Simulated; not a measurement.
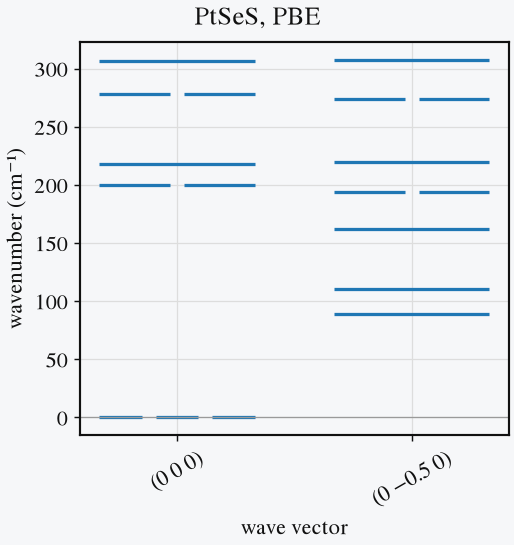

The figure shows the phonon frequencies at several wave vectors (in fractions of the reciprocal vectors of the given cell) for PtSeS, space group P3m1 (No. 156). Imaginary frequencies are drawn as negative.

Structure:
```
CELL_PARAMETERS angstrom
3.66405 0.00000 0.00000
-1.83202 3.17316 0.00000
0.00000 0.00000 6.29177
ATOMIC_POSITIONS crystal
Pt 0.33333 0.66667 0.00691
Se 0.00000 0.00000 0.79487
S 0.66667 0.33333 0.19821
```

Method: harmonic phonon frequencies at the irreducible points of a q mesh with atoms at rest in the given cell, q in fractions of the reciprocal cell vectors, no long-range term at q = 0, imaginary frequencies are negative, the first points where there are many; plane waves with PAW datasets. Level: PBE, no spin polarisation.

- wave cutoff: 420 eV
- k mesh: 12×12×4
- occupations: fixed
- pressure: 0 GPa
- phonon method: linear response
- q mesh: 2×2×1

What do the frequencies say about stability?

Answer. No frequency is imaginary, so the structure is stable to these displacements at the wave vectors computed.

What is the highest frequency?

Answer. The highest mode among the wave vectors computed lies at 307.5 cm⁻¹, at (0 −0.5 0) (at the zone centre itself the field of polar modes is left out).

Caveats: response not fully shown to be converged on the k mesh.

The computed values:

```
        at  frequency (cm⁻¹)
   (0 0 0)               0.0
   (0 0 0)               0.0
   (0 0 0)               0.0
   (0 0 0)             199.8
   (0 0 0)             199.8
   (0 0 0)             217.7
   (0 0 0)             278.4
   (0 0 0)             278.4
   (0 0 0)             306.6
(0 -0.5 0)              89.0
(0 -0.5 0)             110.6
(0 -0.5 0)             161.9
(0 -0.5 0)             193.7
(0 -0.5 0)             196.7
(0 -0.5 0)             220.0
(0 -0.5 0)             273.9
(0 -0.5 0)             276.6
(0 -0.5 0)             307.5
```

Time and hardware: the PBE phonon run behind this took 6.3 min on one thread of Intel Xeon 6975P-C (Granite Rapids), with a peak memory of 1.3 GiB. Launch command: `dft run input.yaml --threads 1 --pin off --max-ram 2560MiB --backend cpu --events-out ev --progress --plain --runs-dir out`. The host was shared, so the time is rough. The program was a development build.
